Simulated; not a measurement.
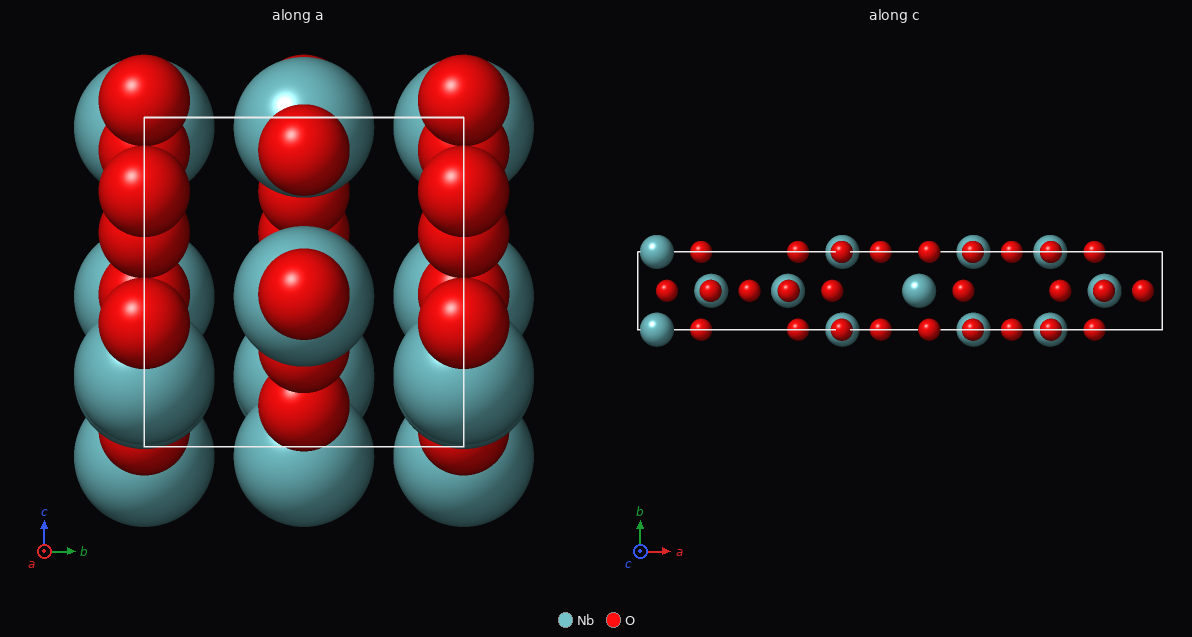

Spheres-only representation of a periodic structure, projected along the a axis and along the c axis. The parallelepiped is the conventional unit cell.

Nb2O5, space group Cm (No. 8), a = 26.05 Å, b = 3.82 Å, c = 3.98 Å, α = 90.00°, β = 98.09°, γ = 90.00°.

Level of theory: DFT r2SCAN, scalar-relativistic, plane waves, PAW. Settings were plane-wave cutoff 500 eV, k-points about 0.28 Å⁻¹ apart, Gaussian smearing of 0.05 eV, no spin polarisation.

> What does the calculation say: metal or gapped?

A semiconductor at this level, with a gap of 0.51 eV on the k-mesh (the true edges may lie between mesh points, so the gap can be somewhat smaller).

> How far is the cell from zero pressure?

The computed pressure is -3.1 GPa (stretched: it would shrink). The stress isn't hydrostatic: its largest component is 4.0 GPa in size.

It goes back to a structure listed in the Materials Project. The cell was then strained or its atoms displaced on purpose. The program was used for an electronic-structure calculation on it.

At this level of theory the run's own cell isn't at rest (force components up to 2.5 eV/Å), so its distances can differ from those at equilibrium, the more so the softer the solid.

Cost: the r2SCAN single point behind this (14 atoms in its input) took 26 s of wall time on 2 threads of Intel Xeon 6975P-C (Granite Rapids), with a peak memory of 1.1 GiB. Launch command: `dft run input.yaml --threads 2 --pin off --max-ram 5120MiB --backend cpu --events-out ev --progress --plain --runs-dir out`. The host was shared, and the program was a development build.
